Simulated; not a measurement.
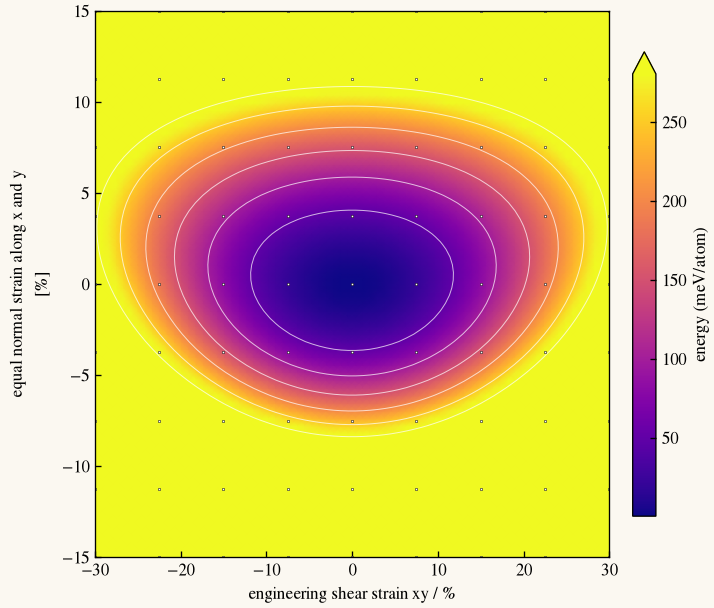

Al2O3 (Cmc2_1, No. 36; 10 atoms in the cell). The energy is mapped over two homogeneous strains (x along [1 0 0], y along [0 1 0], z along [0 0 1] of the conventional cell). First axis: engineering shear strain xy. Second axis: equal normal strain along x and y. Nothing is relaxed (fractional coordinates fixed). The grid has 9 × 9 points; 45 points were computed and 36 follow by symmetry. Points are written as (first, second). Energies: meV/atom, counted from the lowest grid point. Theory: DFT PBE, scalar-relativistic, plane waves, PAW. Settings: cutoff 520 eV, k-mesh 6×6×6, gaussian smearing 0.05 eV, no spin polarisation.

The picture shows a smooth colour map with a few white contour lines, dots at the grid points, one colour for all values above the top of the scale. Between grid points the surface is interpolated.

**Where is the minimum, and how stiff is the crystal against these two strains (in GPa)?**

The interpolated minimum is at 0.0 % and 0.0 %. Divided by the cell volume of 135.6 Å³, the second derivatives of the energy there are about 85 GPa along the first strain and 800 GPa along the second, with a cross term of about 0 GPa (clamped ions). Round the minimum the two coordinates are nearly uncoupled.

PAW datasets: the set soft_1.

Time and hardware: the run behind this (10 atoms in its input) took 5.7 min (wall time) on 4 threads of Intel Xeon Gold 6455B (Sapphire Rapids). The command was `dft run input.yaml --threads 4 --pin off --max-ram 8192MiB --backend cpu --events-out ev --progress --plain --runs-dir out`. The host was shared, so the time is rough. The program was a development build.
